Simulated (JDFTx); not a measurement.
## A series of single points on BN

System: BN (F-43m, 2 atoms in the cell).
Method: Kohn-Sham DFT of a periodic cell, PBE, PseudoDojo-SR-PBE-0.5-standard, no spin polarisation (JDFTx 1.7.0 (patched build)).

The 7 runs differ only in the geometry, by an even scaling of the cell at fixed fractional positions. The structure derives from a Materials Project entry.

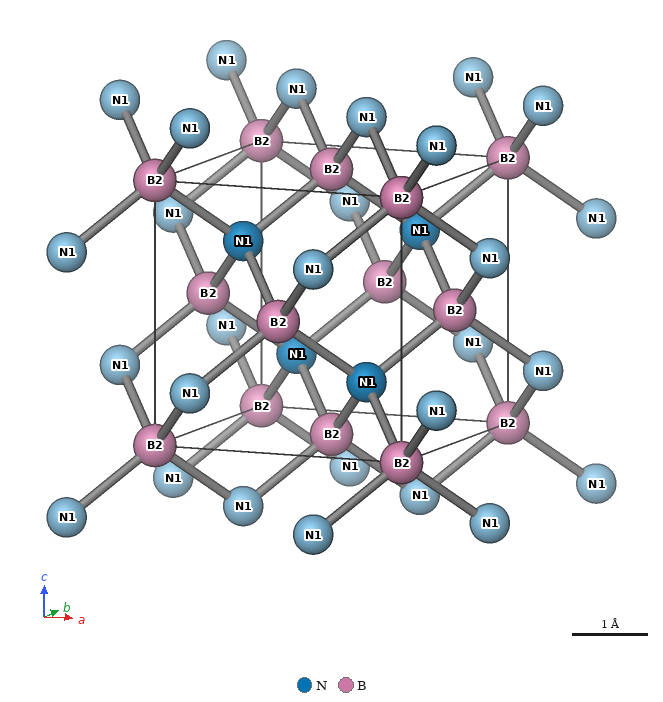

Figure 1. The structure of run 4 (ball-and-stick view of the cell 4 times as large as that of the calculation, set on its symmetry axes, seen slightly off an axis; neighbours outside the cell are drawn fainter; atoms are numbered from 1 in the order of the input).

**Input of run 4**
```
lattice \
    0.0000000000     3.4260753537     3.4260753537 \
    3.4260753537     0.0000000000     3.4260753537 \
    3.4260753537     3.4260753537     0.0000000000
coords-type Lattice
ion N      0.2500000000     0.2500000000     0.2500000000 1
ion B      0.0000000000     0.0000000000     0.0000000000 1

ion-species pseudo/N.upf
ion-species pseudo/B.upf
elec-cutoff 42
elec-ex-corr gga-PBE
kpoint-folding 13 13 13
elec-smearing Fermi 0.0018374661
elec-n-bands 9
electronic-SCF nIterations 100 energyDiffThreshold 1e-08
electronic-minimize nIterations 30 energyDiffThreshold 1e-7
forces-output-coords Cartesian

dump-name run.$VAR
dump End Ecomponents EigStats BandEigs Kpoints Forces Stress
```

Command:
```bash
jdftx -c 1 -i BN.in -o BN.out
```

Run 6 differs from it as follows:
```diff
-    0.0000000000     3.4260753537     3.4260753537 \
-    3.4260753537     0.0000000000     3.4260753537 \
-    3.4260753537     3.4260753537     0.0000000000
+    0.0000000000     3.4711604628     3.4711604628 \
+    3.4711604628     0.0000000000     3.4711604628 \
+    3.4711604628     3.4711604628     0.0000000000
```

**Results, with one run withheld**

```csv
run,volume per atom (Å³),"free energy per atom, from the lowest run given (meV)",pressure (GPa),gap on the mesh (eV)
1,5.602,25.40,24.74,4.68
2,5.721,10.51,15.42,4.65
3,5.840,2.24,6.93,4.62
4,5.959,0.00,−0.79,4.60
5,6.078,3.24,−7.83,4.57
6,6.198,?,?,?
7,6.317,24.26,−20.06,4.52
```

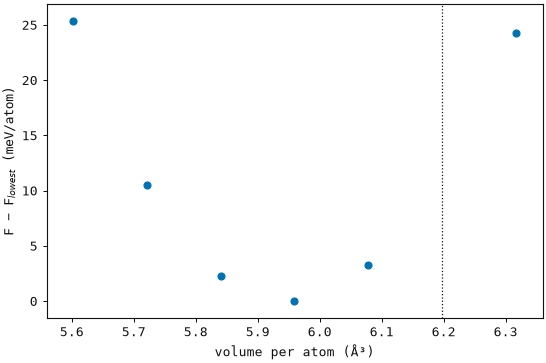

Figure 2. Free energy per atom of the runs given; the dotted line marks run 6.

What should run 6 give?

A cubic polynomial in V^(−2/3) (the Birch–Murnaghan form), fitted to the 6 runs given, misses them by at most 0.01 meV per atom. With x = V^(−2/3) − 0.30586 Å⁻², it reads F = 0.20971 + 396.56 x + 1.6685e+05 x² − 48712 x³ (meV per atom). At run 6 it gives 11.52 meV per atom, and the run itself gives 11.48. The slope of the fit gives a pressure −dF/dV of −14.22 GPa there, and the run prints −14.23 GPa. The fit has its minimum at 5.946 Å³ per atom, where V d²F/dV² gives 371 GPa: the bulk modulus at this level, since symmetry fixes the shape and the positions. The gap on the mesh goes, without turning, from 4.68 eV in run 1 to 4.52 eV in run 7; run 6 has 4.54 eV. These are gaps of this functional on this mesh, which can miss the band edges; they aren't the measured gap.

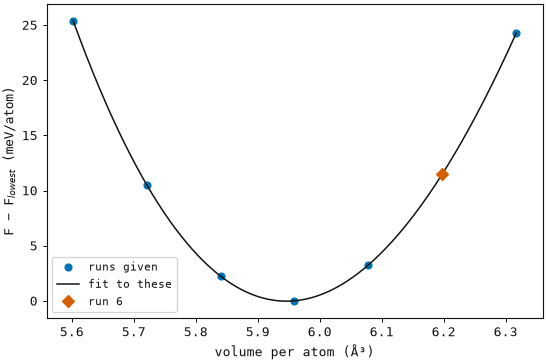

Figure 3. The fit and the withheld run.

**Some lines of the output (run 6)**
```
[...]
unit cell volume = 83.6477
     Etot =      -12.9092879106367828
        F =      -12.9092879106367846
	HOMO-LUMO gap: +0.166924
	Optical gap  : +0.317564 at state 0 ( [ +0.000000 +0.000000 +0.000000 ] spin 0 )
```

Notes: Points of doubt noted for this run: empty levels loose.

Time and hardware: 7 timed runs behind this (PBE equation of state; inputs of 2 atoms) took 21 to 23 s of wall time each (median 22 s), on one thread of Arm Neoverse V1. The hosts were shared, so the times are rough.
